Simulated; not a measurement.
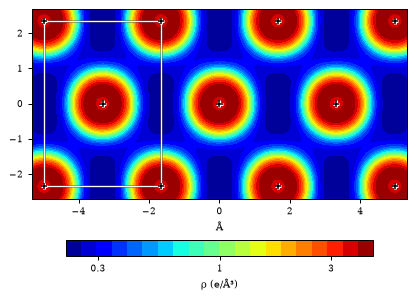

The valence electron density on a plane through atoms (crosses mark nuclei in the plane).

Computed with DFT PBE, scalar-relativistic, plane waves, PAW.

Candidates:
A. WSe, a = 3.15 Å, b = 3.15 Å, c = 7.71 Å, α = 90.00°, β = 90.00°, γ = 120.00°. Space group P6₃/mmc; started from the nickel arsenide prototype, which need not be the ambient phase.
B. Sn4O9 (cell with a defect), a = 5.81 Å, b = 5.81 Å, c = 5.81 Å, α = 108.08°, β = 108.08°, γ = 112.29°. 
C. Ta, a = 3.32 Å, b = 3.32 Å, c = 3.32 Å, α = 90.00°, β = 90.00°, γ = 90.00°. Space group Im-3m; a cell that goes back to a database of computed crystals (as listed there, or changed since), not necessarily the ambient phase; computed without spin polarisation.

> Which system is this?

Candidate C: Ta on the (011̄) plane of the conventional cell, which holds Ta. Ta–Ta (2.87 Å): the density is about 0.3 e/Å³ at the midpoint.

Wall times: PBE cell relaxation (2 runs), 6.6 to 97 s each on one thread; PBE relaxation (13 atoms), 3.4 min on 4 threads. They ran on various Arm Neoverse and Intel Xeon processors. This isn't a like-for-like benchmark. The hosts were shared, so the times are rough. The program was a development build.
